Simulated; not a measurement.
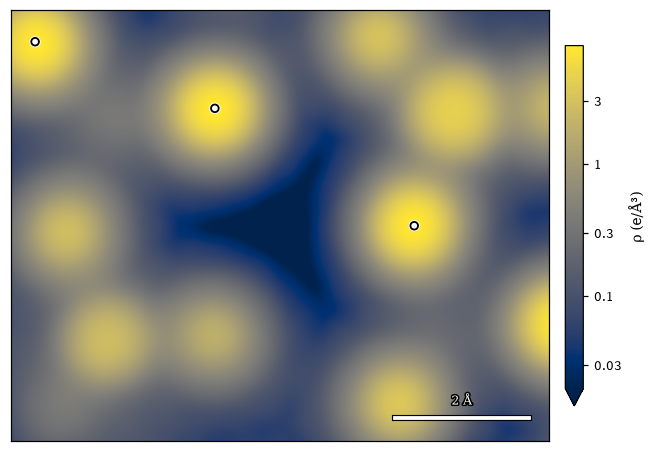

A point defect in LiNbO3, in a 40-site supercell (relaxed): valence pseudo-density, on a plane through the defect site (centre) and two of its neighbours; periodic copies of the defect may show near the edges. Circles mark nuclei.

Host space group R-3c; k mesh 3×3×3, Gaussian smearing of 0.05 eV; spin-polarised. The whole host distorts in the relaxation (its database cell isn't a minimum at this level), so more than the defect changes. Periodic copies of the defect are only 7.4 Å apart, so its states may overlap. The defect started at one place with small seeded moments; other sites and spin states weren't tried.

Computed with DFT PBE, scalar-relativistic, plane waves, PAW.

Which defect is it: a lithium vacancy, a niobium vacancy or interstitial Li?

Answer. A lithium vacancy: the site holds no atom, and the density that its bonds or shells gave is missing. Counted by group (filled d shells left out), the cell holds 1 valence electron fewer than the perfect one, and a moment of 1.0 μB.

Run times: 110 s (neutral defect) and 2.2 s (perfect supercell), on 4 threads of AMD EPYC 9R45 96-Core Processor (Zen 5), on a shared host.
